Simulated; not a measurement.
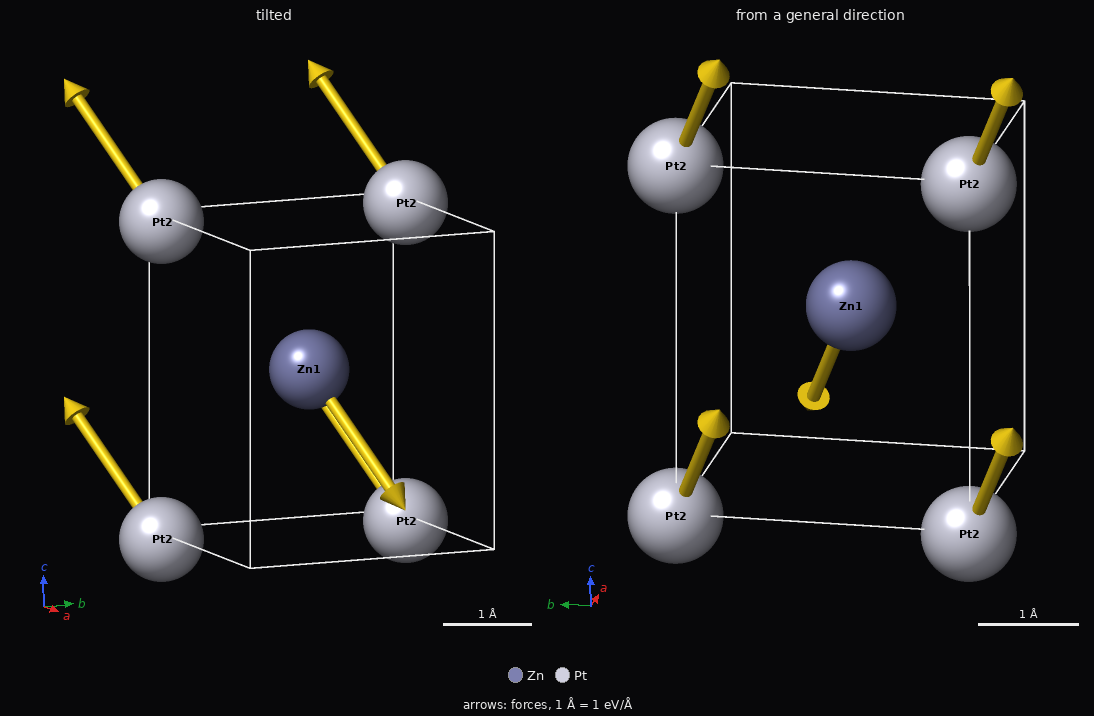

The image is a spheres-only drawing of a crystal, viewed slightly off an axis and from a general direction. The wireframe shows the simulation cell. The arrows are the computed forces on the atoms.

System: ZnPt. Setup: DFT PBEsol, scalar-relativistic, plane waves, PAW; E_cut = 420 eV, k-point mesh 12×12×10, Gaussian smearing of 0.1 eV, no spin polarisation.

> Are the atoms in equilibrium?

No. The atoms still feel forces of up to about 1.6 eV/Å, far above a usual threshold of 0.01 to 0.03 eV/Å.

> Which atom is pushed hardest?

Zn1 and Pt2, about 1.6 eV/Å.

Provenance: a structure as deposited in the Crystallography Open Database. The cell was then strained or its atoms displaced on purpose. It went into a calculation with the program.

The PBEsol single point behind this (2 atoms in its input) took 40 s of wall time on one thread (processor not recorded). The program was a development build.
